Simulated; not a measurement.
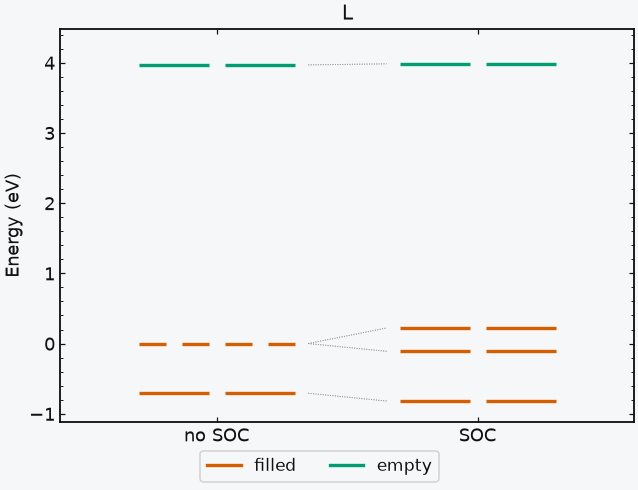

Levels at L, each bar one state with spin counted. Zero is the valence top without spin-orbit coupling, and the two sets are aligned on the mean of the six top valence states at L.

System: antifluorite-type K2Te, space group Fm-3m (No. 225), 3 atoms in the primitive cell, relaxed with r2SCAN; cubic a = 8.182 Å. Run without spin-orbit coupling: PBE, built-in PAW set, 6×6×6 k mesh, 420 eV cutoff, Fermi-Dirac smearing of 0.02 eV. Run with it: PBE, built-in PAW set, 6×6×6 k mesh, 420 eV cutoff, fixed occupations. Neither carries moments.

> How does spin-orbit coupling change the valence top at L?

Without it a twofold level lies 0.708 eV above a single one. The coupling mixes them into three pairs, the lower two 0.332 and 1.040 eV under the top one.

> What happens to the direct gaps?

The vertical gap goes from 3.97 to 3.76 eV at L.

> And the smallest gap over all k points computed?

It narrows from 2.18 eV (valence top at L, conduction bottom at Γ) to 1.97 eV.

LDA, GGA and most meta-GGA functionals understate gaps.

Cost: of two timed runs behind this (inputs of 3 atoms), the shorter needed 1.2 s of wall time and the longer 9.9 s, on 2 to 4 threads of Arm Neoverse V1 or Intel Xeon Platinum 8488C (Sapphire Rapids). Of these: PBE single point, 1.2 s on 4 threads. The hosts were shared with other jobs. The program was a development build.
